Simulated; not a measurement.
## Electronic structure of TiAl in real space

The calculation's input:

```
crystal:
  lattice:
    - [-3.1564740774, 0.0, 0.0]
    - [0.0, 3.1564740774, 3.1564740774]
    - [0.0, 3.1564740774, -3.1564740774]
  atoms:
    - { symbol: Ti, position: [1.0, 0.0574364879, 0.0] }
    - { symbol: Ti, position: [1.0, 0.4425635121, 0.5] }
    - { symbol: Al, position: [0.5, 0.5582446612, 0.0] }
    - { symbol: Al, position: [0.5, -0.0582446612, 0.5] }
basis:
  ecutwfc: 420
kpoints:
  mp_grid: { grid: [20, 14, 14] }
hamiltonian:
  xc: pbesol
scf:
  occupations: { method: gaussian, width: 0.15 }
output:
  forces: true
  stress: true
  eigenvalues: true
  write_density: true
  write_potential: true
  elf: true
  volumetric_format: npy
```

Command:

```sh
dft run input.yaml --threads 2 --pin off --max-ram 5120MiB --backend cpu --events-out ev --progress --plain --runs-dir out
```

Below, planes, directions and counts refer to the conventional cell (a = 4.46 Å, b = 3.16 Å, c = 4.46 Å, α = 90.00°, β = 90.00°, γ = 90.00°).

Space group Pmma; a cell that goes back to a database of computed crystals (as listed there, or changed since), not necessarily the ambient phase; computed without spin polarisation.

The calculation used an electronic-structure code, DFT PBEsol, scalar-relativistic, plane waves, PAW.

The density is the valence pseudo-density of a PAW calculation; it isn't the true density close to the nuclei.

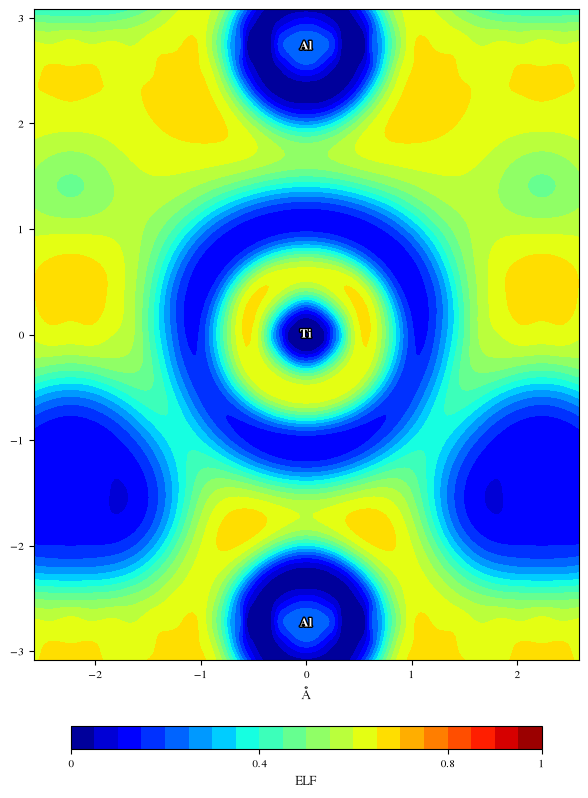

Figure 1. Electron localisation function on the (011) plane of the conventional cell.

### Describe what can be read from this map.

The plane passes through Ti and Al nuclei. Ti–Al (2.74 Å): the ELF is about 0.30 at the midpoint. The features right at Ti lie inside the PAW spheres, where the map follows smoothed inner orbitals and isn't to be read closely.

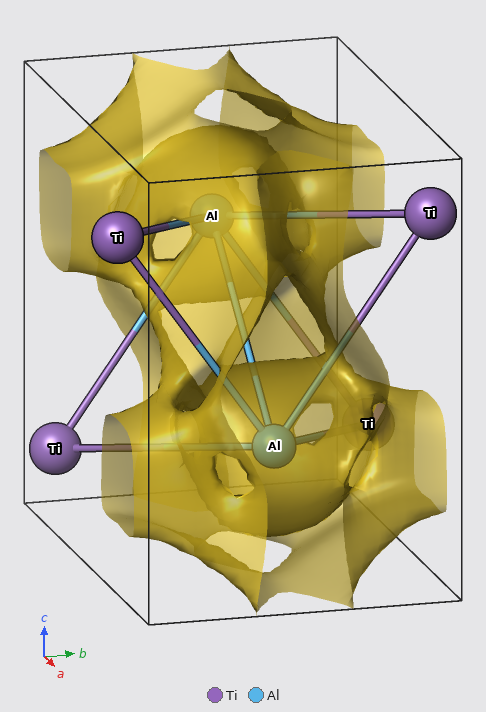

Figure 2. Isosurface of the electron localisation function at 0.55 (yellow), seen slightly off an axis. Core shells and regions of very low density are left out. Sticks mark near contacts.

### What do the ELF domains correspond to?

The surface consists of one network that runs through the whole crystal, counted in one cell of 4 atoms. Any copies at cell faces, edges or corners count once.


Ti–Al (2.73 Å): the ELF is about 0.30 at the midpoint. Al–Al (2.81 Å): the ELF peaks at about 0.75 between the atoms.

### Does the calculation make it a metal, or give it a gap?

It is metallic or semimetallic at this level of theory: no gap opens.

Timing: the PBEsol single point behind this (4 atoms in its input) took 9 s (wall time) on 2 threads of AMD EPYC 9R45 (Zen 5), with a peak memory of 0.9 GiB. The host was shared, so the time is rough. The program was a development build.
